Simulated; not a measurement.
System: TeO2, space group P4_12_12 (No. 92), 12 atoms in the cell, relaxed with r2SCAN; unstrained, a = 4.844 Å, c = 7.704 Å (tetragonal axes). All lengths are scaled by the strain listed, and the atoms are relaxed again with r2SCAN. Points keep the names and reduced coordinates of the unstrained primitive cell. Method: PBE, built-in PAW set, no spin polarisation, no spin-orbit coupling, 6×6×4 k mesh, 420 eV cutoff, Fermi-Dirac smearing of 0.02 eV.

At 0 % the direct gaps are 3.50 eV (Γ), 3.55 eV (X), 4.04 eV (M) and 4.21 eV (R).

Q: How does each gap move from −3 % to +3 %?

A: Γ falls by 0.66 eV, X falls by 0.25 eV, M stays within 0.01 eV and R rises by 0.06 eV. Straight lines through the points have slopes of −110 at Γ, −41 at X, +1 at M and +11 at R (meV for each 1 % of strain). The points bend away from straight lines by up to 0.03 eV, so these are means over the range.

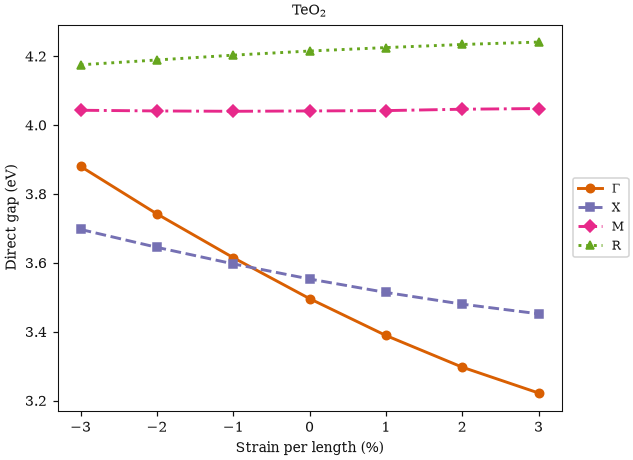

Direct gap at each named k point. The names follow the standardised cell of this lattice; in reduced coordinates of the cell that was run, X is (0, 0.5, 0), M is (0.5, 0.5, 0) and R is (0, 0.5, 0.5).

| strain | Γ (eV) | X (eV) | M (eV) | R (eV) |
| --- | --- | --- | --- | --- |
| −3 % | 3.88 | 3.70 | 4.04 | 4.18 |
| −2 % | 3.74 | 3.65 | 4.04 | 4.19 |
| −1 % | 3.61 | 3.60 | 4.04 | 4.20 |
| 0 % | 3.50 | 3.55 | 4.04 | 4.21 |
| +1 % | 3.39 | 3.51 | 4.04 | 4.22 |
| +2 % | 3.30 | 3.48 | 4.05 | 4.23 |
| +3 % | 3.22 | 3.45 | 4.05 | 4.24 |

The smallest gap over all k points computed is 3.08, 3.08, 3.06, 3.04, 3.01, 2.99 and 2.96 eV in turn; it lies up to 0.61 eV under the lowest value plotted. Spin-orbit coupling is left out, which matters for Te. LDA, GGA and most meta-GGA functionals understate gaps. The cell comes from a database of computed structures, and whether it is the stable form of this composition wasn't checked.

Cost: 7 timed runs behind this (PBE single point; inputs of 12 atoms) needed 4.7 to 18 s of wall time each (median 8.1 s), on one NVIDIA H100 GPU, with 2 threads of AMD EPYC 7R13 (Zen 3). The hosts were shared with other jobs. The program was a development build.
